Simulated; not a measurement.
WS$_{2}$

Input file:

```
crystal:
  lattice:
    - [3.2254095325, 0.0, 0.0]
    - [-1.6127047662, 2.7932865927, 0.0]
    - [0.0, 0.0, 17.1736373894]
  atoms:
    - { symbol: W, position: [0.0, 0.0, 0.0] }
    - { symbol: S, position: [0.3333333333, 0.6666666667, 0.09200051] }
    - { symbol: S, position: [0.3333333333, 0.6666666667, 0.90799949] }
hamiltonian:
  xc: lda
  pseudopotentials: { kind: paw }
kpoints:
  mp_grid: { grid: [10, 10, 2] }
scf:
  occupations: { method: fermi_dirac, width: 0.05 }
output:
  forces: true
  stress: true
  eigenvalues: true
  write_density: true
  write_potential: true
  elf: true
  volumetric_format: npy
```

Run with:

```sh
dft run input.yaml --threads 2 --pin off --max-ram 5632MiB --backend cpu --events-out ev --progress --plain --runs-dir out
```

Below, planes, directions and counts refer to the conventional cell (a = 3.23 Å, b = 3.23 Å, c = 17.17 Å, α = 90.00°, β = 90.00°, γ = 120.00°).

Space group P-6m2; a cell that goes back to a database of computed crystals (as listed there, or changed since), not necessarily the ambient phase; not relaxed (largest force 1.0 eV/Å); computed pressure about −4 GPa in this cell.

Computed with Kohn-Sham DFT of a periodic cell, LDA, built-in PAW.

Q: What will maps of the valence pseudo-density and electron localisation function show?

A: W–S (2.44 Å): ρ at the midpoint is about 0.59 e/Å³; the ELF peaks at about 0.85 in the valence shell of S, 0.8 Å from its nucleus, and is about 0.50 at the midpoint.

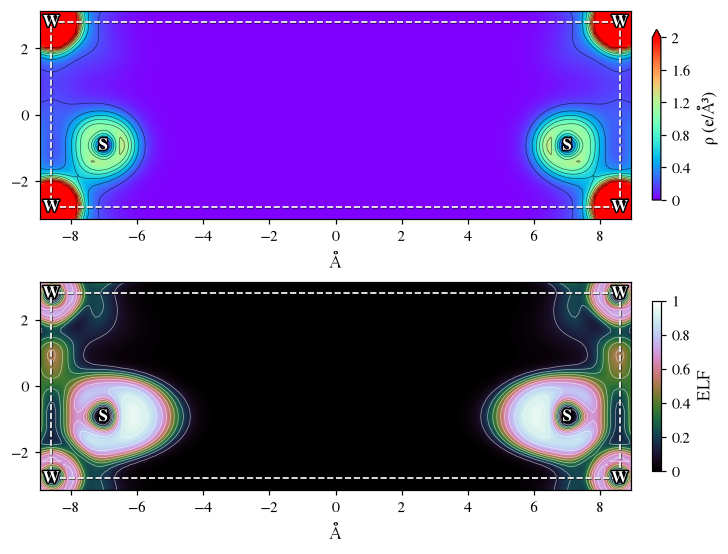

Computed valence pseudo-density and electron localisation function on the (110) plane of the conventional cell, in this order. 

In a PAW calculation such maps are meaningful between the atoms, not at the nuclei.

Timing: the LDA single point behind this (3 atoms in its input) took 3.4 s (wall time) on 2 threads of Arm Neoverse V2, with a peak memory of 0.37 GiB. The host was shared with other jobs. The program was a development build.
